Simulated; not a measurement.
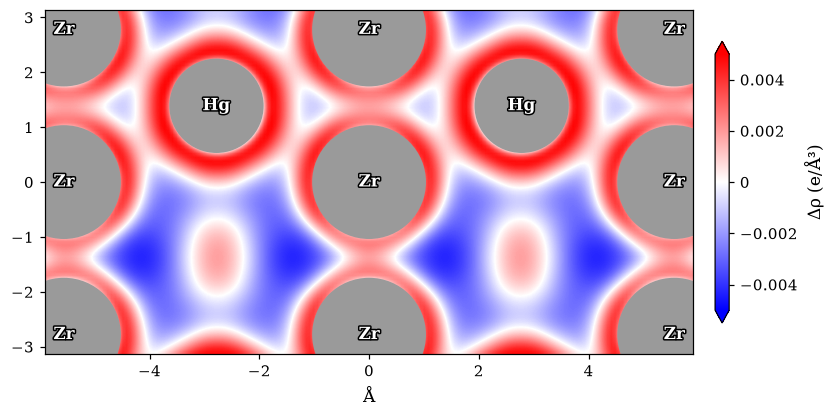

Zr3Hg: difference of two self-consistent densities at the same geometry, ρ(LDA) − ρ(PBE), on the (001) plane of the conventional cell. Grey discs cover the cores, where the PAW densities can't be compared. Cores are masked to 1.0 Å (Zr) and 0.9 Å (Hg).

Space group Pm-3n. Spin-orbit coupling, left out here, splits and shifts the levels of such heavy elements, by tenths of an eV up to several eV.

Both runs: unnamed code, scalar-relativistic, plane waves and PAW, same cutoff, k-points and PAW files (made with PBE).

```
CELL_PARAMETERS angstrom
5.56000 0.00000 0.00000
0.00000 5.56000 0.00000
0.00000 0.00000 5.56000
ATOMIC_POSITIONS crystal
Zr 0.25000 0.00000 0.50000
Zr 0.50000 0.75000 0.00000
Zr 0.75000 0.00000 0.50000
Zr 0.50000 0.25000 0.00000
Zr 0.00000 0.50000 0.75000
Zr 0.00000 0.50000 0.25000
Hg 0.00000 0.00000 0.00000
Hg 0.50000 0.50000 0.50000
```

### How does the change of level move the electrons?

Against PBE, and outside the masked cores, the largest gain, 0.005 e/Å³, lies 1.0 Å from a mercury nucleus, and the largest loss, 0.004 e/Å³, lies 1.9 Å from a zirconium nucleus.
Bader charges are Zr +0.60 and Hg −1.79 e with PBE and Zr +0.58 and Hg −1.72 e with LDA. Among metals such charges hang on how the charge between the atoms is shared out.
At this volume the pressure is 2 GPa with PBE and −6 GPa with LDA.

Run times: of two timed runs behind this (inputs of 8 atoms), the shorter needed 45 s of wall time and the longer 47 s, on 2 threads of Intel Xeon at 2.7 GHz. Launch command: `dft run input.yaml --threads 2 --pin off --max-ram 4096MiB --backend cpu --events-out ev --progress --plain --runs-dir out`. The hosts were shared with other jobs. The program was a development build.
